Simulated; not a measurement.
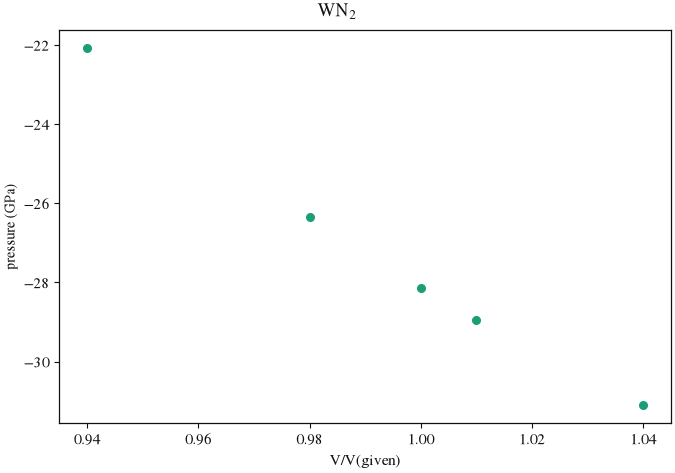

The plot gives the computed pressure against V/V(given) for WN₂, space group R-3m (No. 166).

Starting cell:
```xyz
3
Lattice="1.4450 0.8343 5.4667 -1.4450 0.8343 5.4667 0.0000 -1.6685 5.4667" Properties=species:S:1:pos:R:3 pbc="T T T"
W     0.0000    0.0000    0.0000
N     0.0000    0.0000    2.9028
N     0.0000    0.0000   13.4972
```

Method: periodic Kohn-Sham DFT of a crystal at fixed atoms, scaled to the stated factor times the given cell; pressure positive in compression. Level: LDA.

- method: frozen-core PAW
- relativity: scalar
- k mesh: 16×16×16
- occupations: Fermi–Dirac
- smearing width: 0.08 eV
- wave cutoff: 420 eV
- PAW set: soft_2

V(given) is 13.18 Å³/atom.

From this curve and the settings, what does the calculation give for the largest field gradient Vzz at the same points?

The largest field gradient Vzz falls from 59.090 1e21 V/m² at V/V(given) 0.94 to 56.794 1e21 V/m² at 1.04.

| V/V(given) | largest field gradient Vzz (1e21 V/m²) |
| --- | --- |
| 0.94 | 59.090 |
| 0.98 | 58.240 |
| 1.00 | 57.778 |
| 1.01 | 57.539 |
| 1.04 | 56.794 |

Keep in mind: PAW files made with PBE; cell far from its zero-pressure volume; field gradient without spin-orbit coupling on heavy atoms; no gap: field gradients move with the k mesh; no spin-orbit coupling on heavy atoms; the volumes run don't bracket the minimum of the energy, so any equilibrium value is extrapolated; the atomic fractions, and in a volume scan the shape, are frozen while scaling, which makes layered, chain and framework solids too stiff.

Run times: 5 timed runs behind this (inputs of 3 atoms) took 11 to 36 s of wall time each (median 15 s), on one thread of Arm Neoverse V2. Launch command: `dft run input.yaml --threads 1 --pin off --max-ram 4096MiB --backend cpu --events-out ev --progress --plain --runs-dir out`. The hosts were shared, so the times are rough. The program was a development build.
